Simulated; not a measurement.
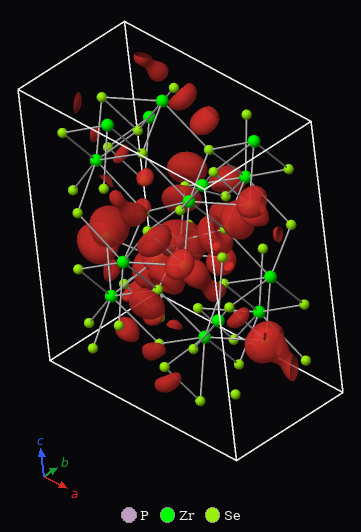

Figure 1: P on a zirconium site in ZrSe3 (64-site supercell, relaxed). Density of the Kohn–Sham states between +0.32 and +0.40 eV from the Fermi level, scaled to one electron: red surface at 0.005 1/Å³, in the supercell (defect at the centre) seen slightly off an axis.

Host space group P2_1/m; k mesh 1×1×1 (Γ alone, too coarse to place levels well against the band edges), Gaussian smearing of 0.05 eV; spin-polarised. The P atom has relaxed 0.6 Å away from where it was put; distances are from its end position. The defect started at one place with small seeded moments; other sites and spin states weren't tried.

The calculation used DFT PBE, scalar-relativistic, plane waves, PAW.

Core electrons are frozen (PAW), so the fields are smoothed inside the atomic spheres.

> Describe this state.

The summed density of these states is partly localised: about 45 % of it stands above the even share that like atoms far from the site hold, and about 30 % lies on the six atoms within 2.6 Å of the site, out of 64. The largest shares are on one Se atom 2.5 Å from the site (10 %), one Se atom 3.7 Å from the site (under 10 %), two Se atoms 2.5 Å from the site (10 % together) and one Se atom 2.4 Å from the site (under 10 %). Shares are sums over atomic cells sized by the Bader volumes. Projected on a minimal set of atomic orbitals, a measure other than the cells, its character is Se 4p (85 %). The window holds 2 spin-orbitals, empty. The perfect supercell's gap on this k mesh is 0.4 eV (semilocal functionals narrow gaps, and a coarse mesh can miss the band edges).

Run times: 6 min (state densities), 21 s (perfect supercell) and 14 min (neutral defect), on 8 threads of Arm Neoverse N1, on a shared host.
